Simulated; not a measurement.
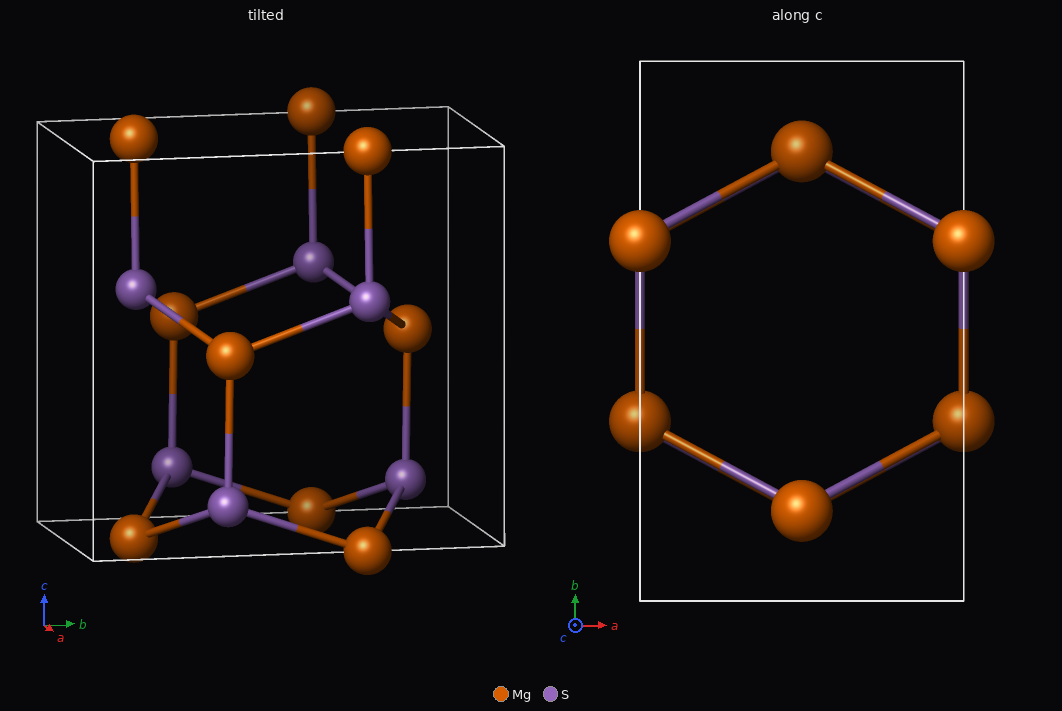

Shown here is a ball-and-stick view of the crystal, taken slightly off an axis and along the c axis. The conventional unit cell is outlined; an atom on or near a face, edge or corner is repeated at each equivalent position.

MgS, space group Cmc2_1 (No. 36), a = 4.029 Å, b = 6.718 Å, c = 6.454 Å, α = 90.00°, β = 90.00°, γ = 90.00°. Provenance: a structure listed in the Materials Project. The cell was then strained or its atoms displaced on purpose. It went into a calculation with the program.

This one geometry was computed with an electronic-structure code (DFT, plane waves, PAW) at three levels of theory: PBE, r2SCAN and HSE06. It was relaxed with r2SCAN and then strained.

How does the band gap change with the level of theory?

Answer. PBE: a gap of 3.65 eV, direct; r2SCAN: a gap of 4.34 eV, direct; HSE06: a gap of 4.72 eV, direct.

Collect the results in a table.

Answer.
| level | cutoff (eV) | k-mesh of the run's cell | gap (eV) | pressure (GPa) |
| --- | --- | --- | --- | --- |
| PBE | 420 | 12×12×4 | 3.65 | 3.5 |
| r2SCAN | 500 | 12×12×4 | 4.34 | 2.4 |
| HSE06 | 420 | 6×6×4 | 4.72 | 2.4 |

Gaps are taken on the k-mesh, the band path or extra points of each run.

Wall time of the runs with 4 atoms in the input: PBE single point, 3 s; r2SCAN single point, 5.6 s; HSE06 single point, 35 s. They ran on 4 threads of Intel Xeon 6975P-C (Granite Rapids). The times give a sense of scale, and aren't a controlled comparison. The hosts were shared, and the program was a development build.
